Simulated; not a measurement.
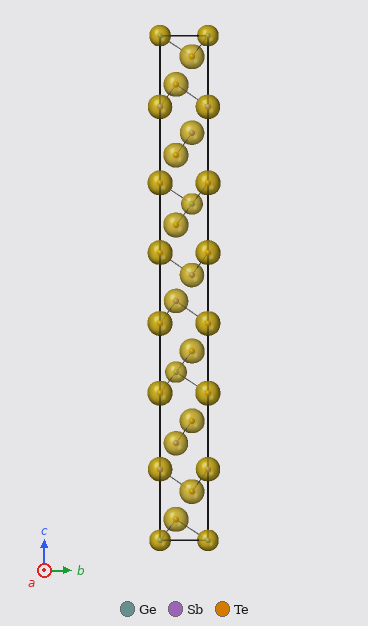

Figure 1: GeSb2Te4. Isosurface of the valence pseudo-density at 0.6 e/Å³ (yellow), seen along the a axis. Sticks mark near contacts.

Space group R-3m; a structure from a database of computed crystals, not necessarily the ambient phase.

All numbers below come from DFT PBE, scalar-relativistic, plane waves, PAW.

Core electrons are frozen (PAW), and the valence fields are smoothed inside the atomic spheres.

**Which contacts does the surface bridge?**

At this value the density breaks into separate islands; it holds about 70 % of the electrons treated as valence (semicore included). It bridges none of the near contacts. It is pinched off along the sampled Ge–Te (2.99 Å) and Sb–Te (3.04 Å) contacts. On the grid the lowest density along these lines, outside the cores, is 0.25 e/Å³ (Ge–Te, 2.99 Å) and 0.29 e/Å³ (Sb–Te, 3.04 Å).
